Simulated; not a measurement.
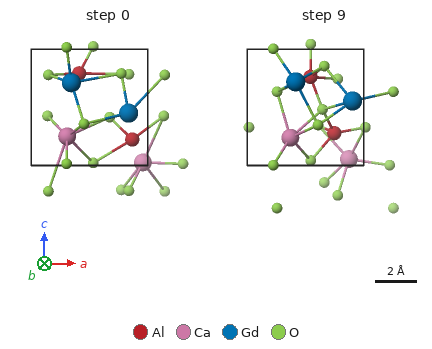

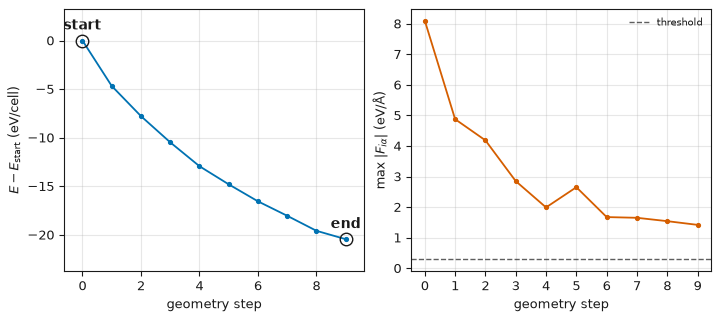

First and last geometry of a relaxation of an amorphous cell of composition CaGdAlO4 (coarse preliminary run), with the history of the run. The picture is a ball-and-stick view of the cell of the calculation, seen along the b axis.

All numbers below come from DFT PBEsol, scalar-relativistic, plane waves, PAW. Set-up: plane-wave cutoff 420 eV; k-point mesh 1 × 1 × 1; occupations gaussian; smearing width 0.1 eV; collinear spin; atoms relaxed in a fixed cell; force threshold 0.3 eV/Å; at most 10 steps.

> Read the history and describe the run.

The relaxation stopped without meeting its thresholds, so the last structure isn't shown to be converged. It used up its limit of 10 steps. An O atom moves most: 1.08 Å along [2 −1 −3]. By element the largest moves are O 1.08 Å, Al 1.06 Å, Gd 0.88 Å, Ca 0.66 Å. The lattice vectors keep their values. Some distances before and after: Gd–O 3.590 → 2.233 Å, Al–O 2.946 → 1.677 Å, Gd–O 3.343 → 2.082 Å, Ca–O 3.504 → 2.279 Å. New near contacts form, among them: Al–O (2.65 → 1.72 Å), Al–O (2.95 → 1.68 Å), Ca–O (3.24 → 2.38 Å), Ca–O (3.50 → 2.28 Å). Bond angles that change, for instance: Al–O–Gd 71.8° → 114.5°, O–Gd–O 122.5° → 82.1°, O–Gd–O 103.8° → 73.8°. After 9 geometry steps the energy has fallen by 20.454 eV per cell of the calculation. Largest force component: 8.1 eV/Å at the start, 1.4 eV/Å at the end. The run took 7 s on 8 threads of Intel(R) Xeon(R) 6975P-C (Granite Rapids), on a shared host, peak memory 0.47 GiB.

Limits of the set-up: the periodic images lie only 5.8 Å apart, so the values are limited by the cell's size.
